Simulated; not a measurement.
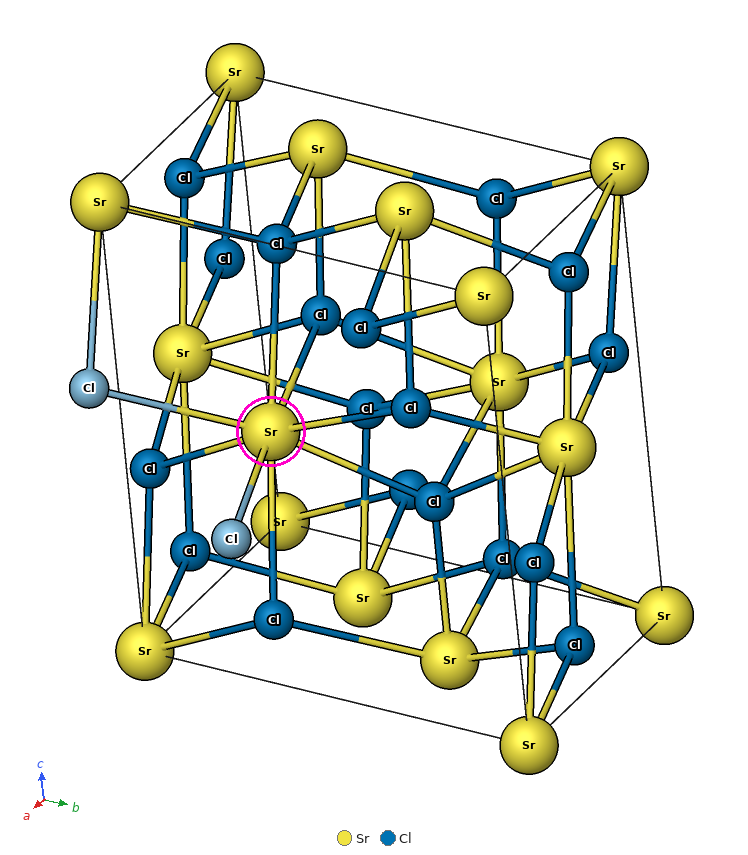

The crystal in a ball-and-stick representation, seen slightly off an axis. The unit cell is outlined; an atom on or near a face, edge or corner is repeated at each equivalent position. The neighbours of the ringed atom that lie outside the box are added in fainter colours.

Lattice parameters: a = 8.566 Å, b = 8.566 Å, c = 8.566 Å, α = 80.41°, β = 70.53°, γ = 60.00°.

The composition is SrCl$_{2}$.

Which atoms are bonded to Cl?

Four Sr in a distorted tetrahedral arrangement at about 2.7 to 3.3 Å.

Identify the circled atom and its coordination.

It is a strontium atom, bonded to eight Cl in a distorted cubic arrangement at about 2.9 to 3.3 Å.

How do the bonded atoms link up through the crystal?

The bonds build a three-dimensional framework.

Identify the parent structure behind the distortion.

It is a distorted form of a face-centred cubic structure, space group Fm-3m (No. 225) within 0.60 Å: fluorite (CaF₂ type).

The cell started as a structure as deposited in the Crystallography Open Database. Later steps of the study changed the cell or its atoms. It was set up as input for a calculation with the program.

Timing: the PBE single point behind this (18 atoms in its input) was stopped at its time limit after 50 s of wall time on 4 threads (processor not recorded). The command was `dft run input.yaml --threads 4 --pin off --max-ram 5120MiB --backend cpu --events-out ev --progress --plain --runs-dir out`. The program was a development build.
